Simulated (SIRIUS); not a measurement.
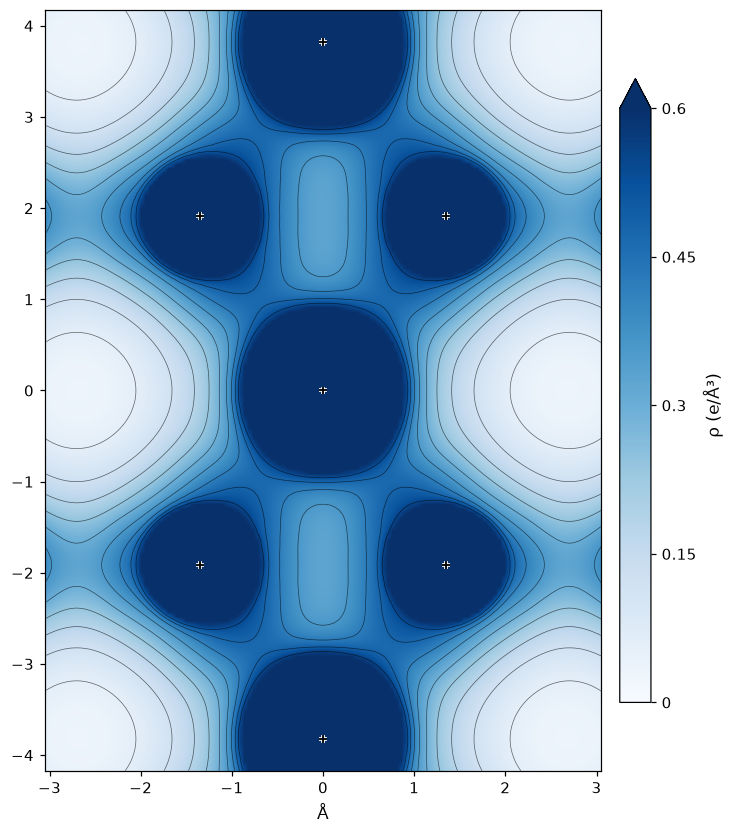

The electron density on a plane through atoms (crosses mark nuclei in the plane).

These are results of Kohn-Sham DFT of a periodic cell, PBE, all-electron FP-LAPW in SIRIUS 7.12.0, not measurements.

Candidates:
A. Bi, a = 3.96 Å, b = 3.96 Å, c = 3.96 Å, α = 90.00°, β = 90.00°, γ = 90.00°. Space group Im-3m; a cell that goes back to a database of computed crystals (as listed there, or changed since), not necessarily the ambient phase.
B. SnTe, a = 6.30 Å, b = 6.30 Å, c = 6.30 Å, α = 90.00°, β = 90.00°, γ = 90.00°. Space group Fm-3m.
C. Si$_{2}$Ni, a = 5.41 Å, b = 5.41 Å, c = 5.41 Å, α = 90.00°, β = 90.00°, γ = 90.00°. Space group Fm-3m; spin-polarised.

**Which candidate gave the map?**

Candidate C: Si$_{2}$Ni on the (011) plane of the conventional cell, which holds Ni and Si. Si–Ni (2.34 Å): ρ is about 0.47 e/Å³ halfway.

Wall time of the runs: PBE band structure (2 atoms), 63 s; PBE single point (2 runs), 40 s to 1.8 min each. They ran on one thread of Arm Neoverse V2 or Intel Xeon Platinum 8488C (Sapphire Rapids). This isn't a like-for-like benchmark. The hosts were shared, so the times are rough.
